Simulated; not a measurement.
Start from this file.

```cif
data_structure
_symmetry_space_group_name_H-M 'P 1'
_symmetry_Int_Tables_number 1
_cell_length_a 3.8886
_cell_length_b 3.8886
_cell_length_c 6.5688
_cell_angle_alpha 90.000
_cell_angle_beta 90.000
_cell_angle_gamma 120.000
_cell_volume 86.02
loop_
_atom_site_label
_atom_site_type_symbol
_atom_site_fract_x
_atom_site_fract_y
_atom_site_fract_z
_atom_site_occupancy
Hf1 Hf 0.00000 0.00000 0.00000 1
Te1 Te 0.33333 0.66667 0.27278 1
Te2 Te 0.66667 0.33333 0.72722 1
```

> Interpret the file: composition, symmetry and coordination.

The compound is HfTe₂. Space group P-3m1 (No. 164), lattice primitive hexagonal. In terms of structure types, this is cadmium iodide (CdI₂, 1T) type. The cell has 3 atoms, namely 1 Hf, 2 Te. Hf bonds to six Te in a distorted octahedral arrangement at 2.87 Å. Te bonds to three Hf in a trigonal pyramidal arrangement at 2.87 Å. The contacts within bonding distance build HfTe2 layers parallel to (001).

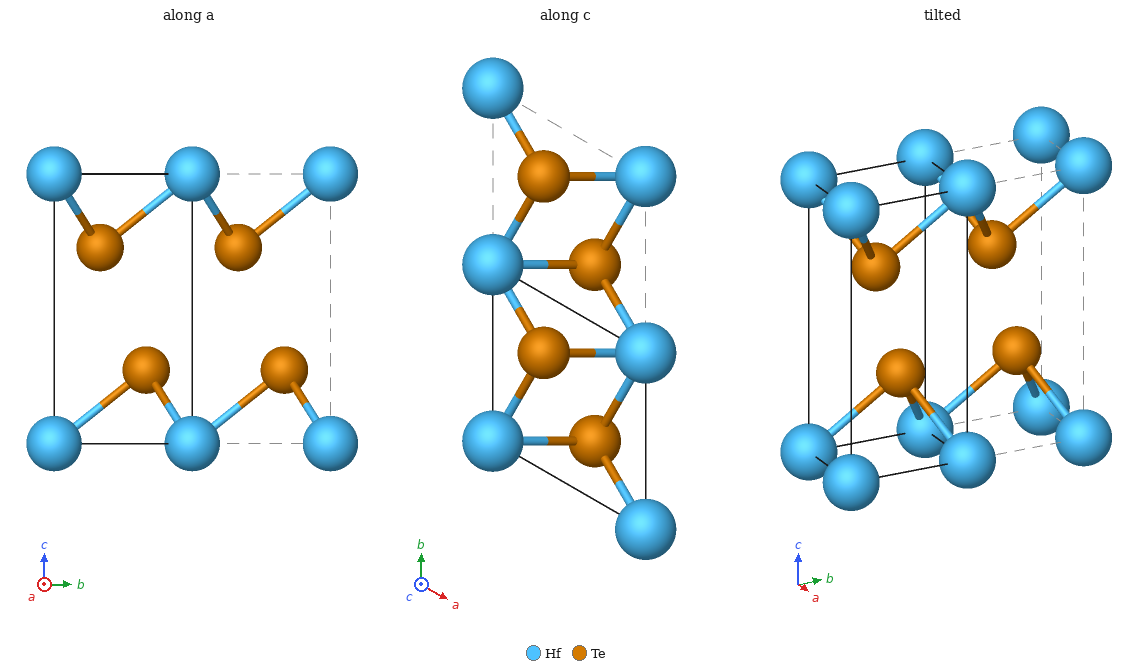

The figure gives a ball-and-stick picture of the atoms, viewed along the a axis, along the c axis and slightly off an axis. Solid lines give the conventional unit cell, repeated here 1×2×1 times. Colours: hafnium blue, tellurium orange.

Provenance: a structure listed in the Materials Project. The geometry was optimised with the program, DFT PBE+D3(BJ), scalar-relativistic, plane waves, PAW.

Time and hardware: a run of the PBE+D3(BJ) cell relaxation behind this (3 atoms in its input) needed 27 s of wall time on one thread of Arm Neoverse V2, with a peak memory of 0.52 GiB. The command was `dft run input.yaml --threads 1 --pin off --max-ram 2560MiB --backend cpu --events-out ev --progress --plain --runs-dir out`. The host was shared, and the program was a development build.
